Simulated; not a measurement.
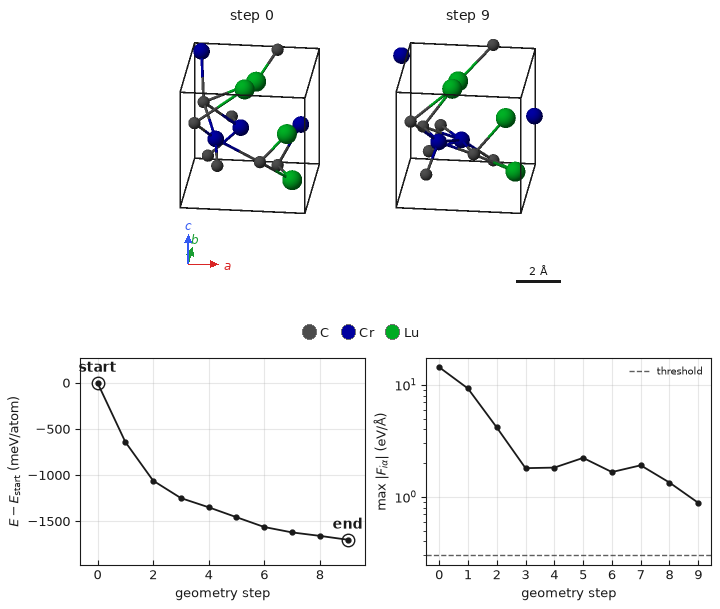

First and last geometry of a relaxation of an amorphous cell of composition Lu₂Cr₂C₃ (coarse preliminary run), with the history of the run. A ball-and-stick model of the cell of the calculation, seen from a free direction.

Method: DFT PBE, scalar-relativistic, plane waves, PAW. (plane-wave cutoff 420 eV; k-point mesh 1 × 1 × 1; occupations gaussian; smearing width 0.1 eV; no spin polarisation; atoms relaxed in a fixed cell; force threshold 0.3 eV/Å; at most 10 steps)

What do the curves and the structures tell?

Answer. The relaxation stopped without meeting its thresholds, so the last structure isn't shown to be converged. It used up its limit of 10 steps. The atom that moves furthest is a C atom (1.19 Å roughly along −c). By element the largest moves are C 1.19 Å, Cr 0.96 Å, Lu 0.78 Å. The lattice vectors keep their values. Among the contacts that change: C–Lu 3.904 → 2.371 Å, C–Lu 2.811 → 4.268 Å, Cr–Lu 4.676 → 3.233 Å, Lu–Lu 2.475 → 3.620 Å. New near contacts form, among them: Cr–Cr (3.26 → 2.61 Å), C–C (2.21 → 1.41 Å), C–Cr (2.92 → 1.99 Å), C–Cr (2.92 → 2.12 Å). Near contacts open, among them: C–Lu (2.81 → 4.27 Å). Among the angles between lasting bonds that change: Cr–C–Lu 116.1° → 175.8°, Lu–C–Lu 162.3° → 103.0°, C–Lu–C 156.1° → 100.4°. After 9 geometry steps the energy has fallen by 1700 meV per atom. The largest force component goes from 14 to 0.88 eV/Å.

```json
{"step": "0", "E − E(0), meV/atom": "0.00", "largest force component, eV/Å": "14.3803"}
{"step": "1", "E − E(0), meV/atom": "-640.33", "largest force component, eV/Å": "9.2811"}
{"step": "2", "E − E(0), meV/atom": "-1059.82", "largest force component, eV/Å": "4.1705"}
{"step": "3", "E − E(0), meV/atom": "-1248.59", "largest force component, eV/Å": "1.8038"}
{"step": "4", "E − E(0), meV/atom": "-1348.29", "largest force component, eV/Å": "1.8242"}
{"step": "5", "E − E(0), meV/atom": "-1455.74", "largest force component, eV/Å": "2.2275"}
{"step": "6", "E − E(0), meV/atom": "-1562.12", "largest force component, eV/Å": "1.6643"}
{"step": "7", "E − E(0), meV/atom": "-1620.58", "largest force component, eV/Å": "1.9123"}
{"step": "8", "E − E(0), meV/atom": "-1658.05", "largest force component, eV/Å": "1.3412"}
{"step": "9", "E − E(0), meV/atom": "-1699.90", "largest force component, eV/Å": "0.8837"}
```

Limits of the set-up: the periodic images lie only 5.8 Å apart, so the values are limited by the cell's size; an element that often carries a moment was run without spin polarisation.

Timing: the PBE relaxation behind this (14 atoms in its input) lasted 8.3 s of wall time on 8 threads of Arm Neoverse V1, with a peak memory of 0.43 GiB. The command was `dft run input.yaml --threads 8 --pin off --max-ram 14336MiB --backend cpu --events-out ev --progress --plain --runs-dir out`. The host was shared, so the time is rough. The program was a development build.
